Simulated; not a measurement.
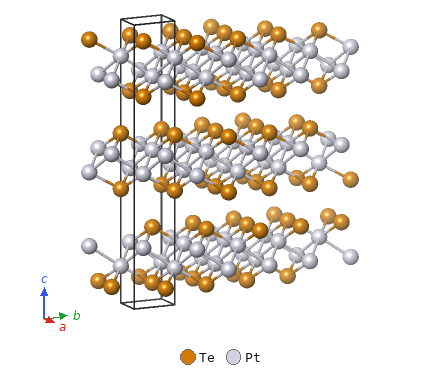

TePt (space group R-3m, No. 166). Coordinates: a calculation's input that goes back to an entry of the Crystallography Open Database (an earlier step may have relaxed or displaced it).

Bonds are taken as Pt–Pt below 3.1 Å and Pt–Te below 2.9 Å; no other contact counts. Atoms with one bond or none are removed and atoms with two bonds are replaced by edges, until no such atom is left.

> What kind of net remains, and which atoms are its nodes?

A binodal (3,6)-connected, two-periodic (layers) net: Te is a 3-connected node; Pt is a 6-connected node, in the ratio 1:1.

> How do the layers lie?

The layers lie parallel to (001).

> Give the point symbol of each node (shortest cycle at each angle).

Te: 4³; Pt: 4⁹·6⁶.

Timing: the HSE06 single point behind this (4 atoms in its input) took 40 s of wall time on 4 threads of Arm Neoverse N1, with a peak memory of 1.6 GiB. The host was shared, so the time is rough. The program was a development build.
